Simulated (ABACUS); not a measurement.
# HgS: 7 runs along one coordinate

System: HgS (F-43m, 2 atoms in the cell).
Method: Kohn-Sham DFT of a periodic cell, PBE, PseudoDojo NC SR 0.4.1 PBE standard, no spin polarisation (ABACUS 3.10.1).

The 7 runs differ only in the geometry, by an even scaling of the cell at fixed fractional positions. The structure derives from an entry of the Crystallography Open Database.

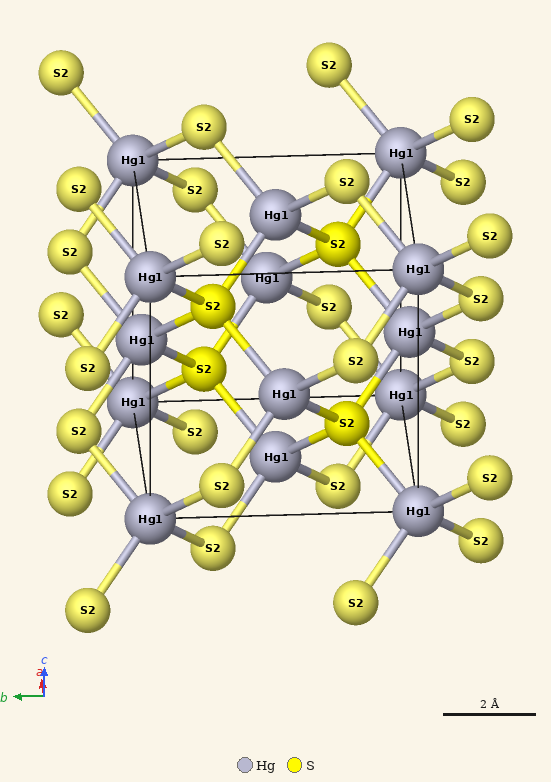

Figure 1. The structure of run 4 (ball-and-stick view of the cell 4 times as large as that of the calculation, set on its symmetry axes, seen at an oblique angle; neighbours outside the cell are drawn fainter; atoms are numbered from 1 in the order of the input).

### The input of run 4
```
INPUT_PARAMETERS
suffix              HgS
calculation         scf
basis_type          lcao
pseudo_dir          ./
orbital_dir         ./
symmetry            1
dft_functional      pbe
ecutwfc             100
pseudo_rcut         10
nspin               1
nbands              17
ks_solver           genelpa
smearing_method     fd
smearing_sigma      0.00367493
scf_thr             1e-07
scf_nmax            100
mixing_type         broyden
mixing_beta         0.7
cal_force           1
cal_stress          1
out_mul             1
out_chg             1
out_pot             2
out_elf             1
```

### File STRU of run 4
```
ATOMIC_SPECIES
Hg 200.5920 Hg.upf
S 32.0600 S.upf

NUMERICAL_ORBITAL
Hg_confined-atom_7au_3s2p2d1f.orb
S_confined-atom_7au_2s2p1d.orb

LATTICE_CONSTANT
1.8897261246

LATTICE_VECTORS
0.0000000000 2.9258500000 2.9258500000
2.9258500000 0.0000000000 2.9258500000
2.9258500000 2.9258500000 0.0000000000

ATOMIC_POSITIONS
Direct

Hg
0.0
1
0.0000000000 0.0000000000 0.0000000000 1 1 1

S
0.0
1
0.7500000000 0.7500000000 0.7500000000 1 1 1
```

### File KPT of run 4
```
K_POINTS
0
Gamma
8 8 8 0 0 0
```

Command:
```bash
OMP_NUM_THREADS=1 mpirun -np 4 abacus > log
```

Lattice vectors (Å) and fractional positions of run 4:
```
   0.000000    2.925850    2.925850
   2.925850    0.000000    2.925850
   2.925850    2.925850    0.000000
Hg  0.000000  0.000000  0.000000
S   0.750000  0.750000  0.750000
```

Run 5 differs from it as follows:
```diff
-out_chg             1
-out_pot             2
-out_elf             1
-0.0000000000 2.9258500000 2.9258500000
-2.9258500000 0.0000000000 2.9258500000
-2.9258500000 2.9258500000 0.0000000000
+0.0000000000 2.9452270548 2.9452270548
+2.9452270548 0.0000000000 2.9452270548
+2.9452270548 2.9452270548 0.0000000000
```

### Results, with one run withheld

| run | volume per atom (Å³) | free energy per atom, from the lowest run given (meV) | pressure (GPa) |
| --- | --- | --- | --- |
| 1 | 23.544 | 97.84 | 10.23 |
| 2 | 24.045 | 68.91 | 8.29 |
| 3 | 24.546 | 45.80 | 6.54 |
| 4 | 25.047 | 27.86 | 4.97 |
| 5 | 25.548 | ? | ? |
| 6 | 26.049 | 5.40 | 2.31 |
| 7 | 26.550 | 0.00 | 1.18 |

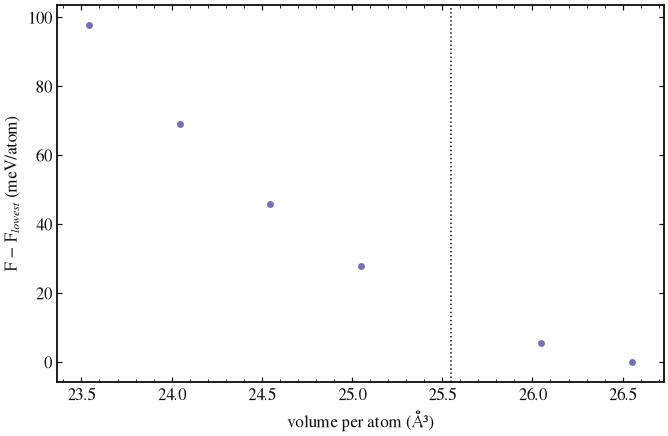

Figure 2. Free energy per atom of the runs given; the dotted line marks run 5.

Estimate the energy of run 5 from the others.

A cubic polynomial in V^(−2/3) (the Birch–Murnaghan form), fitted to the 6 runs given, misses them by at most 0.01 meV per atom. With x = V^(−2/3) − 0.11719 Å⁻², it reads F = 31.72 + 10613 x + 8.5206e+05 x² + 3.0882e+06 x³ (meV per atom). At run 5 it gives 14.55 meV per atom, and the run itself gives 14.57. The slope of the fit gives a pressure −dF/dV of 3.56 GPa there, and the run prints 3.57 GPa. The fit has no minimum inside this range.

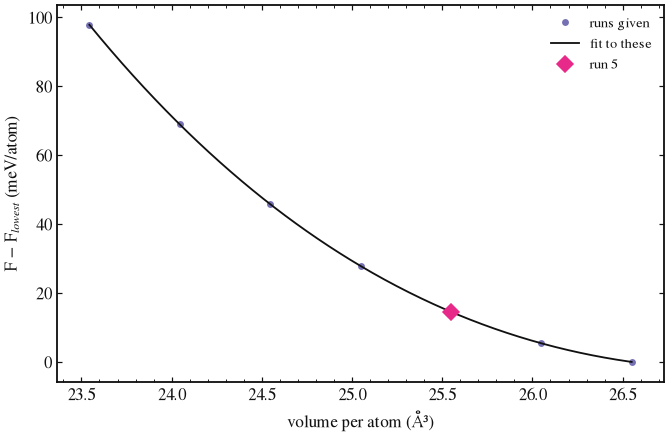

Figure 3. The fit and the withheld run.

### Some lines of the output (run 5)
```
[...]
 E_Fermi        0.5659586896         7.7002630111
 E_Fermi        0.6090303273         8.2862827066
 E_Fermi        0.5948208875         8.0929533598
 E_Fermi        0.5943587525         8.0866656902
 E_Fermi        0.5945756661         8.0896169505
 E_Fermi        0.5946365071         8.0904447361
 E_Fermi        0.5946527414         8.0906656144
 E_Fermi        0.5946521655         8.0906577793
 E_KS(sigma->0) -355.3214843336      -4834.3968087547
 E_Fermi        0.5946521285         8.0906572755
 final etot is -4834.397125 eV
 EFERMI = 8.0906572755 eV
 TOTAL-PRESSURE: 35.683016 KBAR
 !FINAL_ETOT_IS -4834.3971250028807845 eV
```

Notes: Points of doubt noted for this run: home made orbitals. Spin–orbit coupling is left out, which matters for Hg.

Wall times with 2 atoms in the input: PBE single point, 4 s; PBE equation of state (6 runs), 3.5 to 4.8 s each. They ran on 4 MPI ranks of AMD EPYC 9B14 (Zen 4). This isn't a like-for-like benchmark. The hosts were shared with other jobs.
